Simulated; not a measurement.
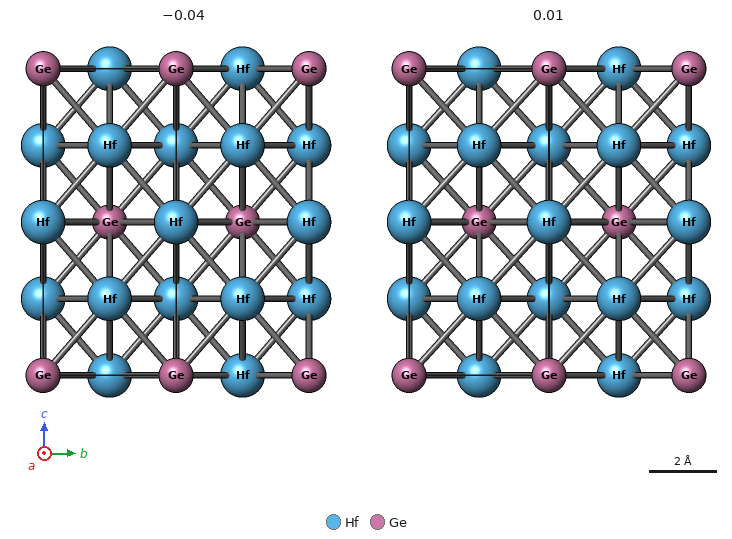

A crystal of Hf3Ge (set up in I4/mmm), held at several strains, with the atoms relaxed (per unit of the tabulated number the cell is strained by 1.0 along b, 1.0 along a). The picture shows the first and the last member. The picture is a ball-and-stick view of the conventional cell (2 times the calculation's cell), repeated 1 × 2 × 1 with one cell outlined, seen along the a axis. Lengths and directions refer to the drawn axes.

Computed with an electronic-structure code: PBEsol, built-in PAW. (plane-wave cutoff 420 eV; k-point mesh 8 × 8 × 8; occupations fermi-dirac; smearing width 0.05 eV; no spin polarisation; atoms relaxed in a fixed cell; force threshold 0.01 eV/Å)

```json
{"strain": "−0.04", "energy (meV/atom)": "11.46"}
{"strain": "−0.02", "energy (meV/atom)": "?"}
{"strain": "−0.01", "energy (meV/atom)": "−8.55"}
{"strain": "0", "energy (meV/atom)": "0.00"}
{"strain": "0.01", "energy (meV/atom)": "15.31"}
```

**One row is withheld. What does the calculation give there?**

A parabola through three neighbouring rows (−0.04, −0.01, 0) gives, with Lagrange weights, (0.1667)(11.46) + (1.3333)(−8.55) + (−0.5000)(0.00) = −9.49 meV/atom. The calculation gives −9.85 meV/atom. The estimate is 0.36 meV/atom too high. The lowest tabulated energy lies at −0.02, so the unstrained cell isn't a minimum along this strain at this level. From the first member to the last: Ge–Hf 2.843 → 2.991 Å, Hf–Hf 2.843 → 2.991 Å, Ge–Hf 3.069 → 3.139 Å.

The whole series:

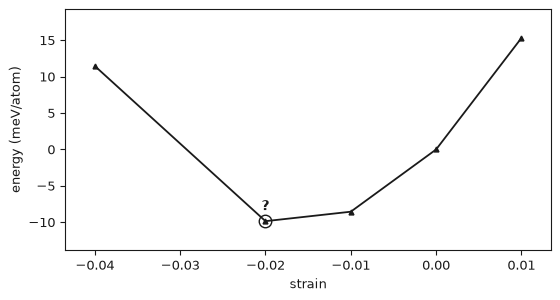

Each member starts from this one structure; whether another phase lies lower wasn't checked.

Time and hardware: 5 timed runs behind this (PBEsol relaxation; inputs of 4 atoms) took 4.6 to 5.8 s of wall time each (median 5.5 s), on 2 threads of Intel Xeon 6975P-C (Granite Rapids). Launch command: `dft run input.yaml --threads 2 --pin off --max-ram 5632MiB --backend cpu --events-out ev --progress --plain --runs-dir out`. The hosts were shared, and the program was a development build.
